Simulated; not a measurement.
NbRh

```
Nb Rh
1.0
     2.85859    0.00018    0.00000
     0.00018    2.85858    0.00000
     0.00000    0.00000    3.82475
Nb Rh
1 1
Direct
  0.50000 0.50000 0.00000
  0.00000 0.00000 0.50000
```

Space group P4/mmm; changed on purpose from its base cell (atoms shaken by about 0.15 Å, then relaxed with the cell); computed without spin polarisation.

All numbers below come from an electronic-structure code, DFT, r2SCAN, PAW with the program's default frozen-core files, scalar-relativistic.

Q: Predict the valence pseudo-density and electron localisation function between the atoms.

A: Nb–Rh (2.78 Å): the density is about 0.32 e/Å³ at the midpoint; the ELF is about 0.25 at the midpoint; no shared electron pair shows on this line.
Nb–Nb (2.86 Å): ρ at the midpoint is about 0.3 e/Å³; the ELF is about 0.30 at the midpoint: no localised pair shows between them.
Rh–Rh (2.86 Å): the density is about 0.3 e/Å³ at the midpoint; the ELF is about 0.35 at the midpoint.

Q: Does the calculation give a band gap?

A: It has no gap at the Fermi level at this level of theory.

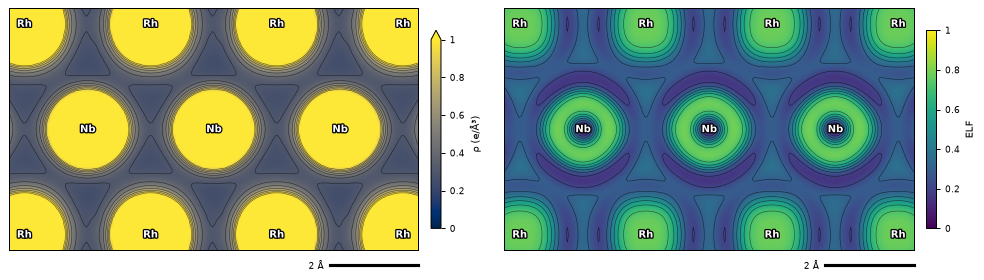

Computed valence pseudo-density and electron localisation function on the (101̄) plane of the conventional cell, in this order. 

In a PAW calculation such maps are meaningful between the atoms, not at the nuclei.

Run time: the run behind this (2 atoms in its input) took 2.9 min (wall time) on one thread of AMD EPYC 7R43 (Zen 3). Command: `dft run input.yaml --threads 1 --pin off --max-ram 2048MiB --backend cpu --events-out ev --progress --plain --runs-dir out`. The host was shared, so the time is rough. The program was a development build.
